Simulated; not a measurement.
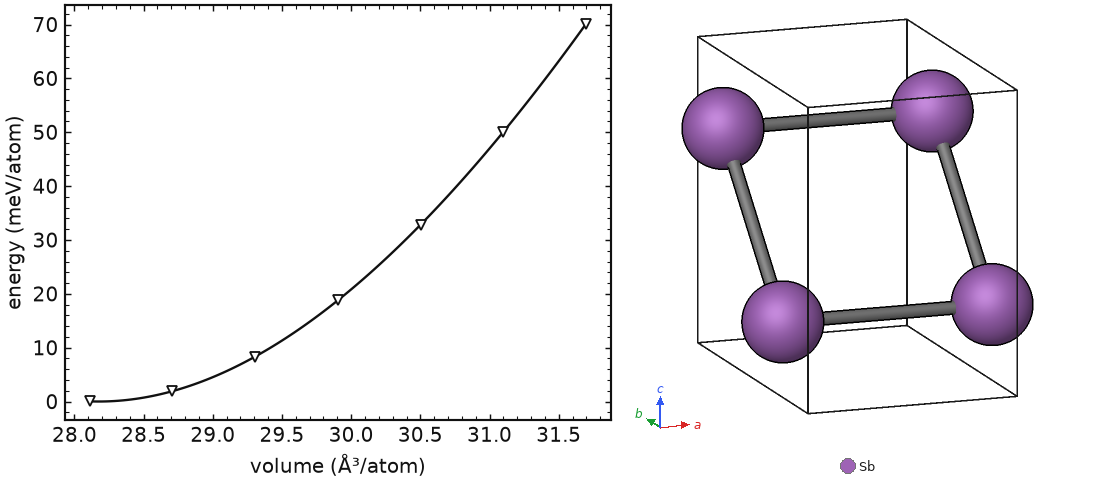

Plotted: energy against volume for Sb, space group P2_1/m (No. 11). The conventional cell is drawn beside the plot.

The given structure:
```
CELL_PARAMETERS angstrom
3.12240 0.00000 0.00000
0.00000 4.34752 0.00000
-0.03891 0.00000 4.40585
ATOMIC_POSITIONS crystal
Sb 0.01139 0.25000 0.24117
Sb 0.98861 0.75000 0.75883
```

How it was computed, with an electronic-structure code: all-electron LAPW DFT, no spin polarisation; energies at scaled volumes of the given cell, shape and fractions fixed, counted from the fit's minimum, third-order Birch-Murnaghan fit. Level: LDA.

```csv
setting,value
k mesh,9×6×6
occupations,Fermi–Dirac
smearing width,0.05 eV
potentials,"all electron LAPW, scalar relativistic"
program settings,basis error eV/atom 0.001
```

From this curve and the settings, what does the calculation give for the pressure at the same points?

The pressure falls from 0.16 GPa at volume 28.11 Å³/atom to −5.73 GPa at 31.70 Å³/atom, and changes sign near 28.18 Å³/atom.

```tsv
volume (Å³/atom)	pressure (GPa)
28.11	0.16
28.71	-1.14
29.31	-2.28
29.90	-3.30
30.50	-4.20
31.10	-5.01
31.70	-5.73
```

Note: the fit and the printed pressures may not fully agree, or the minimum may lie near the end of the range; the atomic fractions, and in a volume scan the shape, are frozen while scaling, which makes layered, chain and framework solids too stiff.

A run of the LDA equation of state behind this (2 atoms in its input) took 4.2 min (wall time) on one thread of Intel Xeon at 2.7 GHz. The host was shared, so the time is rough. The program was a development build.
